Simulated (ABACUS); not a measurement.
## Geometry relaxation of GaSb (part 1 of 2)

- system: GaSb (2 atoms in the cell)
- method: Kohn-Sham DFT of a periodic cell, LDA, PseudoDojo NC SR 0.4.1 LDA standard, no spin polarisation (ABACUS 3.10.1)

The structure derives from an entry of the Crystallography Open Database.

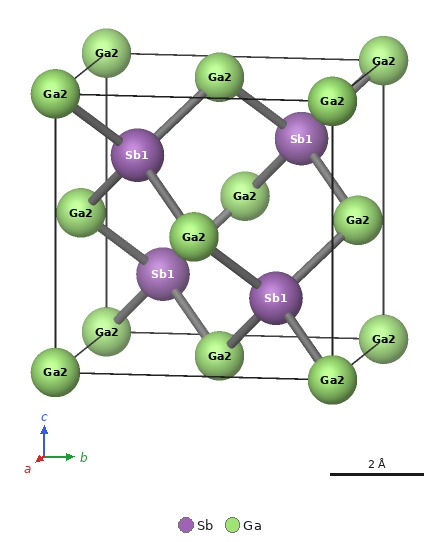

**Figure 1.** The input geometry (ball-and-stick view of the cell 4 times as large as that of the calculation, set on its symmetry axes, seen slightly off an axis; atoms are numbered from 1 in the order of the input). Near neighbours in the crystal (not all of them lie inside the picture): Sb has 4 Ga at 2.65 Å; Ga has 4 Sb at 2.65 Å.

Key numbers

| quantity | value |
| --- | --- |
| outcome | converged |
| space group (tolerance 0.01 Å) | F-43m (216) |
| electrons treated | 28 |
| free energy | −4546.6625 eV |
| Fermi energy | 8.256 eV |
| pressure | 0.00 GPa |
| final volume | 56.43 Å³ |
| largest force (length of the vector) at the end | under 0.001 eV/Å |
| final cell | a = 4.305 Å, b = 4.305 Å, c = 4.305 Å, α = 60.00°, β = 60.00°, γ = 60.00° |
| hardware | 4 threads of Intel Xeon (Granite Rapids), 16 GiB of memory available, shared host |

Remarks

Points of doubt noted for this run: home made orbitals.

Input file
```
INPUT_PARAMETERS
suffix              GaSb
calculation         cell-relax
basis_type          lcao
pseudo_dir          ./
orbital_dir         ./
symmetry            1
dft_functional      pz
ecutwfc             100
pseudo_rcut         10
nspin               1
nbands              18
ks_solver           genelpa
smearing_method     fd
smearing_sigma      0.00367493
scf_thr             1e-07
scf_nmax            100
mixing_type         broyden
mixing_beta         0.7
cal_force           1
cal_stress          1
out_mul             1
relax_nmax          60
force_thr_ev        0.02
relax_method        cg
out_stru            1
stress_thr          1
```

File STRU
```
ATOMIC_SPECIES
Sb 121.7600 Sb.upf
Ga 69.7230 Ga.upf

NUMERICAL_ORBITAL
Sb_confined-atom_8au_2s2p2d.orb
Ga_confined-atom_8au_2s2p2d.orb

LATTICE_CONSTANT
1.8897261246

LATTICE_VECTORS
0.0000000000 3.0590000000 3.0590000000
3.0590000000 0.0000000000 3.0590000000
3.0590000000 3.0590000000 0.0000000000

ATOMIC_POSITIONS
Direct

Sb
0.0
1
0.7500000000 0.7500000000 0.7500000000 1 1 1

Ga
0.0
1
0.0000000000 0.0000000000 0.0000000000 1 1 1
```

File KPT
```
K_POINTS
0
Gamma
7 7 7 0 0 0
```

Run as:
```bash
OMP_NUM_THREADS=1 mpirun -np 4 abacus > log
```

What the program printed
```
ABACUS v3.10.1

               Atomic-orbital Based Ab-initio Computation at UStc

 ------------------------------------------------------------------------------------

 READING GENERAL INFORMATION
                           global_out_dir = OUT.GaSb/
                           global_in_card = INPUT
                               pseudo_dir = ./
                              orbital_dir = ./
                                    DSIZE = 4
                                    GSIZE = 1

 READING UNITCELL INFORMATION
                                    ntype = 2
                  lattice constant (Bohr) = 1.88973
              lattice constant (Angstrom) = 1

 READING ATOM TYPE 1
                               atom label = Sb
                      L=0, number of zeta = 2
                      L=1, number of zeta = 2
                      L=2, number of zeta = 2
             number of atom for this type = 1

 READING ATOM TYPE 2
                               atom label = Ga
                      L=0, number of zeta = 2
                      L=1, number of zeta = 2
                      L=2, number of zeta = 2
             number of atom for this type = 1

                        TOTAL ATOM NUMBER = 2
DIRECT COORDINATES
    atom                   x                   y                   z     mag                  vx                  vy                  vz
taud_Sb1            0.7500000000        0.7500000000        0.7500000000  0.0000        0.0000000000        0.0000000000        0.0000000000
taud_Ga1            0.0000000000        0.0000000000        0.0000000000  0.0000        0.0000000000        0.0000000000        0.0000000000

                          Volume (Bohr^3) = 386.336
                             Volume (A^3) = 57.249

 Lattice vectors: (Cartesian coordinate: in unit of a_0)
                   +0              +3.059              +3.059
               +3.059                  +0              +3.059
               +3.059              +3.059                  +0
 Reciprocal vectors: (Cartesian coordinate: in unit of 2 pi/a_0)
            -0.163452           +0.163452           +0.163452
            +0.163452           -0.163452           +0.163452
            +0.163452           +0.163452           -0.163452
 The esolver type has been set to : ksdft_lcao

                PAO radial cut off (Bohr) = 10

 Read in pseudopotential file is Sb.upf
                     pseudopotential type = NC
          exchange-correlation functional = SLAPWNOGXNOGC
                 nonlocal core correction = 1
                        valence electrons = 15
                                     lmax = 2
                           number of zeta = 3
                     number of projectors = 6
                           L of projector = 0
                           L of projector = 0
                           L of projector = 1
                           L of projector = 1
                           L of projector = 2
                           L of projector = 2
 XC functional updated to : pz
          exchange-correlation functional = PZ
                PAO radial cut off (Bohr) = 10

 Read in pseudopotential file is Ga.upf
                     pseudopotential type = NC
          exchange-correlation functional = SLAPWNOGXNOGC
                 nonlocal core correction = 1
                        valence electrons = 13
                                     lmax = 2
                           number of zeta = 3
                     number of projectors = 6
                           L of projector = 0
                           L of projector = 0
                           L of projector = 1
                           L of projector = 1
                           L of projector = 2
                           L of projector = 2
 XC functional updated to : pz
          exchange-correlation functional = PZ
     initial pseudo atomic orbital number = 18

 SETUP THE ELECTRONS NUMBER
            electron number of element Sb = 15
      total electron number of element Sb = 15
            electron number of element Ga = 13
      total electron number of element Ga = 13
            AUTOSET number of electrons:  = 28
                           occupied bands = 14
                                   NLOCAL = 36
                                   NBANDS = 18
                                   NBANDS = 18
                                   NLOCAL = 36

%%%%%%%%%%%%%%%%%%%%%%%%%%%%%%%%%%%%%%%%%%%%%%%%%%%%%%%%%%%%%%%%%%%%%%%%%%%%%%%%%%%%%%%%%%%%%%%%%%%%%%%%%%
 Warning: the number of valence electrons in pseudopotential > 5 for Sb: [Kr] 4d10 5s2 5p3
 Warning: the number of valence electrons in pseudopotential > 3 for Ga: [Ar] 3d10 4s2 4p1
 Pseudopotentials with additional electrons can yield (more) accurate outcomes, but may be less efficient.
 If you're confident that your chosen pseudopotential is appropriate, you can safely ignore this warning.
%%%%%%%%%%%%%%%%%%%%%%%%%%%%%%%%%%%%%%%%%%%%%%%%%%%%%%%%%%%%%%%%%%%%%%%%%%%%%%%%%%%%%%%%%%%%%%%%%%%%%%%%%%

 SETUP THE PLANE WAVE BASIS
 energy cutoff for charge/potential (unit:Ry) = 400
            fft grid for charge/potential = [ 54, 54, 54 ]
                        fft grid division = [ 2, 2, 2 ]
        big fft grid for charge/potential = [ 27, 27, 27 ]
                                     nbxx = 5103
                                     nrxx = 40824

 SETUP PLANE WAVES FOR CHARGE/POTENTIAL
                    number of plane waves = 51913
                         number of sticks = 1831

 PARALLEL PW FOR CHARGE/POTENTIAL
     PROC   COLUMNS(POT)             PW
        1            455          12979
        2            459          12978
        3            459          12978
        4            458          12978
 --------------- sum -------------------
        4           1831          51913
                            number of |g| = 450
                                  max |g| = 36.1208
                                  min |g| = 0.0801498

----------- Double Check Mixing Parameters Begin ------------
mixing_type: broyden
mixing_beta: 0.7
mixing_gg0: 1
mixing_gg0_min: 0.1
mixing_ndim: 8
----------- Double Check Mixing Parameters End ------------

 LATTICE VECTORS: (CARTESIAN COORDINATE: IN UNIT OF A0)
                   +0              +3.059              +3.059
               +3.059                  +0              +3.059
               +3.059              +3.059                  +0
                       right hand lattice = 1
                                   NORM_A = 4.32608
                                   NORM_B = 4.32608
                                   NORM_C = 4.32608
                           ALPHA (DEGREE) = 60
                           BETA  (DEGREE) = 60
                           GAMMA (DEGREE) = 60

 The lattice vectors have been changed (STRU_SIMPLE.cif)

(for optimal symmetric configuration:)
                             BRAVAIS TYPE = 3
                     BRAVAIS LATTICE NAME = 03. Cubic F (face-centered)
                                    ibrav = 3
                                    IBRAV = 3
                                  BRAVAIS = FACE CENTERED CUBIC
                       LATTICE CONSTANT A = 6.118
Original cell was already a primitive cell.
                        ROTATION MATRICES = 48
              PURE POINT GROUP OPERATIONS = 24
                   SPACE GROUP OPERATIONS = 24
                                       C2 = 3
                                       C3 = 8
                                       C4 = 0
                                       C6 = 0
                                       S1 = 6
                                       S3 = 0
                                       S4 = 6
                                       S6 = 0
                              POINT GROUP = T_d
                                       C2 = 3
                                       C3 = 8
                                       C4 = 0
                                       C6 = 0
                                       S1 = 6
                                       S3 = 0
                                       S4 = 6
                                       S6 = 0
               POINT GROUP IN SPACE GROUP = T_d

 SETUP K-POINTS
                                    nspin = 1
                   Input type of k points = Monkhorst-Pack(Gamma)
                                   nkstot = 343
                       right hand lattice = 1
(for reciprocal lattice: )
                             BRAVAIS TYPE = 2
                     BRAVAIS LATTICE NAME = 02. Cubic I (body-centered)
                                    ibrav = 2
                       right hand lattice = 1
(for k-lattice: )
                             BRAVAIS TYPE = 2
                     BRAVAIS LATTICE NAME = 02. Cubic I (body-centered)
                                    ibrav = 2
                       right hand lattice = 1
                        ROTATION MATRICES = 48
                               nkstot_ibz = 20
K-POINTS REDUCTION ACCORDING TO SYMMETRY
     IBZ    DIRECT_X    DIRECT_Y    DIRECT_Z  WEIGHT  ibz2bz
       1  0.00000000  0.00000000  0.00000000  0.0029       0
       2  0.14285714  0.14285714  0.14285714  0.0233       1
       3  0.28571429  0.28571429  0.28571429  0.0233       2
       4  0.42857143  0.42857143  0.42857143  0.0233       3
       5  0.14285714  0.14285714  0.00000000  0.0175       8
       6  0.28571429  0.14285714  0.28571429  0.0700       9
       7  0.42857143  0.28571429  0.42857143  0.0700      10
       8 -0.42857143  0.42857143  0.42857143  0.0700      11
       9  0.42857143  0.28571429  0.28571429  0.0700      12
      10  0.28571429  0.14285714  0.14285714  0.0350      13
      11  0.28571429  0.28571429  0.00000000  0.0175      16
      12  0.42857143  0.42857143  0.14285714  0.0700      17
      13 -0.28571429  0.42857143  0.42857143  0.0700      18
      14 -0.42857143  0.28571429  0.28571429  0.0350      19
      15  0.42857143  0.42857143  0.00000000  0.0175      24
      16 -0.14285714  0.42857143  0.42857143  0.0350      25
      17  0.42857143  0.28571429  0.14285714  0.0700      66
      18 -0.42857143  0.42857143  0.28571429  0.1399      67
      19 -0.42857143  0.42857143  0.14285714  0.0700      74
      20 -0.28571429  0.42857143  0.28571429  0.0700      75

                               nkstot now = 20
[... K-POINTS DIRECT COORDINATES: 20 rows ...]

           k-point number in this process = 20
       minimum distributed K point number = 20
[... stars of the k points ...]

[... K-POINTS CARTESIAN COORDINATES: 20 rows ...]

[... K-POINTS DIRECT COORDINATES: 20 rows ...]

 SETUP PLANE WAVES FOR WAVE FUNCTIONS
     energy cutoff for wavefunc (unit:Ry) = 100
              fft grid for wave functions = [ 54, 54, 54 ]
                    number of plane waves = 8099
                         number of sticks = 535

 PARALLEL PW FOR WAVE FUNCTIONS
     PROC   COLUMNS(POT)             PW
        1            134           2025
        2            134           2025
        3            134           2025
        4            133           2024
 --------------- sum -------------------
        4            535           8099

 SET NONLOCAL PSEUDOPOTENTIAL PROJECTORS
 SET NONLOCAL PSEUDOPOTENTIAL PROJECTORS
 max number of nonlocal projetors among all species is 6

 -------------------------------------------
 STEP OF RELAXATION : 1
 -------------------------------------------

 SETUP SEARCHING RADIUS FOR PROGRAM TO SEARCH ADJACENT ATOMS
                  longest orb rcut (Bohr) = 8
   longest nonlocal projector rcut (Bohr) = 2.14
                     search radius (Bohr) = 20.3
              searching radius is (Bohr)) = 20.3
         searching radius unit is (Bohr)) = 1.89
                         PeriodicBoundary = 1
                        Radius(unit:lat0) = 10.7
                                   glayer = [ 5, 5, 5 ]
                             glayer_minus = [ 4, 4, 4 ]

Find the coordinate range of the input atom(unit:lat0).
                                  min_tau = [ -24.5, -24.5, -24.5 ]
                                  max_tau = [ 29.1, 29.1, 29.1 ]
                                BoxNumber = [ 9, 9, 9 ]

 SETUP EXTENDED REAL SPACE GRID FOR GRID INTEGRATION
                          real space grid = [ 54, 54, 54 ]
                 big cell numbers in grid = [ 27, 27, 27 ]
             meshcell numbers in big cell = [ 2, 2, 2 ]
                        extended fft grid = [ 33, 33, 33 ]
                dimension of extened grid = [ 94, 94, 94 ]
                            UnitCellTotal = 125
              Atom number in sub-FFT-grid = 2
    Local orbitals number in sub-FFT-grid = 36
                                ParaV.nnr = 23814
                                 init_chg = atomic

 LCAO ALGORITHM --------------- ION=   1  ELEC=   1--------------------------------

 Density error is 0.032989410464
----------------------------------------------------------
     Energy           Rydberg                 eV
----------------------------------------------------------
 E_KohnSham     -334.1728125084      -4546.6543668000
 E_Harris       -333.9603133527      -4543.7631674625
 E_Fermi        0.5753535083         7.8280860775
----------------------------------------------------------

 LCAO ALGORITHM --------------- ION=   1  ELEC=   2--------------------------------

 Density error is 0.0117423906244
----------------------------------------------------------
     Energy           Rydberg                 eV
----------------------------------------------------------
 E_KohnSham     -334.1731528371      -4546.6589972097
 E_Harris       -333.9940349734      -4544.2219736494
 E_Fermi        0.5853864050         7.9645906396
----------------------------------------------------------

 LCAO ALGORITHM --------------- ION=   1  ELEC=   3--------------------------------

 Density error is 0.00158568393163
----------------------------------------------------------
     Energy           Rydberg                 eV
----------------------------------------------------------
 E_KohnSham     -334.1732473669      -4546.6602833531
 E_Harris       -334.1739354933      -4546.6696457933
 E_Fermi        0.5895930990         8.0218256477
----------------------------------------------------------

 LCAO ALGORITHM --------------- ION=   1  ELEC=   4--------------------------------

 Density error is 0.000306039155361
----------------------------------------------------------
     Energy           Rydberg                 eV
----------------------------------------------------------
 E_KohnSham     -334.1732672751      -4546.6605542186
 E_Harris       -334.1650761856      -4546.5491087282
 E_Fermi        0.5902812154         8.0311879522
----------------------------------------------------------
```
